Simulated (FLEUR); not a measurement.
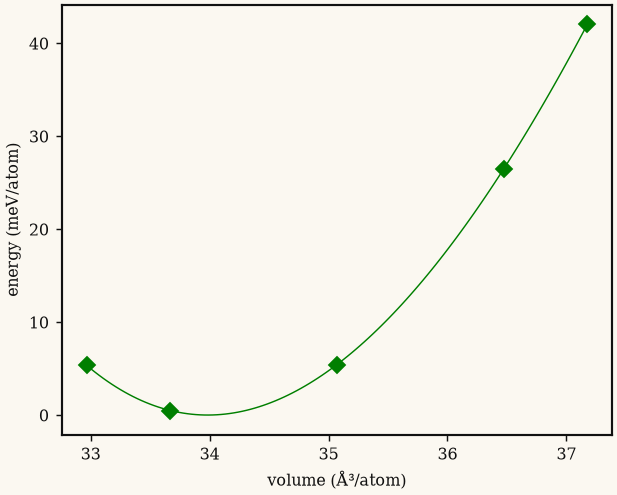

The figure shows the energy against volume for Bi, space group R-3m (No. 166).

Starting cell:
```xyz
2
Lattice="2.2675 1.3091 3.9380 -2.2675 1.3091 3.9380 0.0000 -2.6183 3.9380" Properties=species:S:1:pos:R:3 pbc="T T T"
Bi    0.0000    0.0000    9.0495
Bi    0.0000    0.0000    2.7645
```

How it was computed, with FLEUR MaX-R8.1 (later development tree): all-electron LAPW DFT, no spin polarisation; energies at scaled volumes of the given cell, shape and fractions fixed, counted from the fit's minimum, third-order Birch-Murnaghan fit. Level: LDA.

- k mesh: 7×7×7
- occupations: Fermi–Dirac
- smearing width: 0.05 eV
- potentials: all electron
- program settings: basis FLAPW, kmax 4.1 1/bohr

This calculation gives: equilibrium volume 33.98 Å³/atom and bulk modulus 53.1 GPa.

Now the level changes from LDA to r2SCAN. What happens?

The equilibrium volume rises from 33.98 to 35.97 Å³/atom (+5.9 %) and the bulk modulus falls from 53.1 to 47.3 GPa (−11 %).

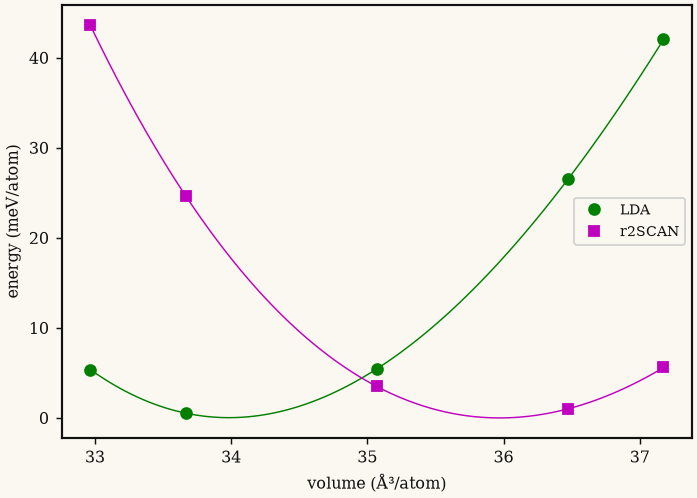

The two results together.

For both, limits of the calculation: spin-orbit coupling left out, heavy elements; the atomic fractions, and in a volume scan the shape, are frozen while scaling, which makes layered, chain and framework solids too stiff.

V0 and the bulk modulus come from third-order Birch–Murnaghan fits.
